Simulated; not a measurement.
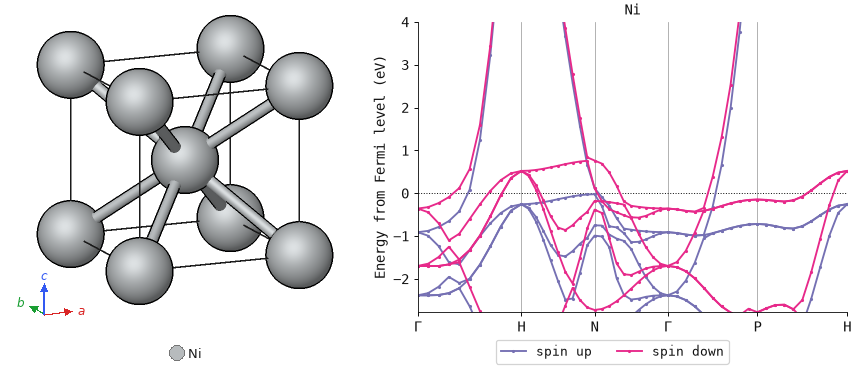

Describe the figure.

Band structure of bcc Ni, space group Im-3m (No. 229), 1 atom in the primitive cell (cubic a = 2.767 Å), beside the structure. Level of theory: PBEsol, all-electron LAPW, collinear spin, ferromagnetic start, no spin-orbit coupling, 13×13×13 k mesh, Fermi-Dirac smearing of 0.05 eV. Energies are counted from the Fermi level.

A metal: bands cross the Fermi level along this path. Bands cross the Fermi level on every line of the path. At H the nearest levels lie 0.26 eV below and 0.52 eV above the Fermi level.

The run ends ferromagnetic, with 0.59 μB a cell. This isn't the form of Ni at room conditions, which is fcc. Bands are joined in order of energy, so crossings between the computed points show as kinks or gaps.

The PBEsol band structure behind this took 19 s on 2 threads of AMD EPYC 7R43 (Zen 3), with a peak memory of 0.38 GiB. The host was shared with other jobs. The program was a development build.
